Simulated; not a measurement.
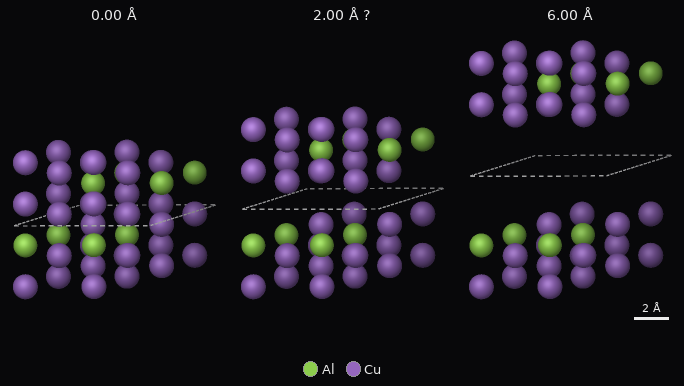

Energy scan for crystalline AlCu3 (Fm-3m), in which the crystal is pulled apart rigidly along the normal of the (1 1 1) plane of the conventional cell, at a cut between a plane of Cu below and one of Cu above, 0.83 Å apart. One cut stands in each cell, which starts 10.0 Å high; nothing is relaxed, and the dashed outline marks the cut. The picture is a spheres-only view of the layers on both sides of the cut, seen from the side, nearly along the cut plane.

The calculation used an electronic-structure code, DFT PBEsol, scalar-relativistic, plane waves, PAW. Settings: plane-wave cutoff 420 eV; k-point mesh 13 × 13 × 5; occupations gaussian; smearing width 0.15 eV; no spin polarisation. Energies (free energies at the smearing named) are counted from the relaxed crystal.

```csv
opening (Å),ΔE per area (J/m²)
0.00,0.000
0.50,0.799
1.00,1.959
2.00,?
3.00,4.083
6.00,4.249
```

Question: One row is withheld. What is its energy?

Answer: A straight line between the two neighbours gives 3.021 J/m². A cubic through the four nearest rows (0.50, 1.00, 3.00, 6.00) gives, with Lagrange weights, (−0.5818)(0.799) + (1.2000)(1.959) + (0.4000)(4.083) + (−0.0182)(4.249) = 3.442 J/m². The calculation gives 3.529 J/m², so the cubic is 0.087 J/m² too low and the straight line 0.508 J/m² too low, as the curve bends downwards here.

The whole profile:

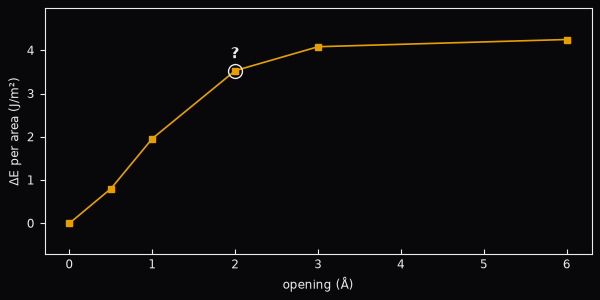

Run times: 6 of the runs behind this (PBEsol single point; inputs of 12 atoms) took 47 s to 2 min of wall time each (median 92 s), on 2 threads of Intel Xeon Platinum 8488C (Sapphire Rapids). Launch command: `dft run input.yaml --threads 2 --pin off --max-ram 5120MiB --backend cpu --events-out ev --progress --plain --runs-dir out`. The hosts were shared, so the times are rough. The program was a development build.
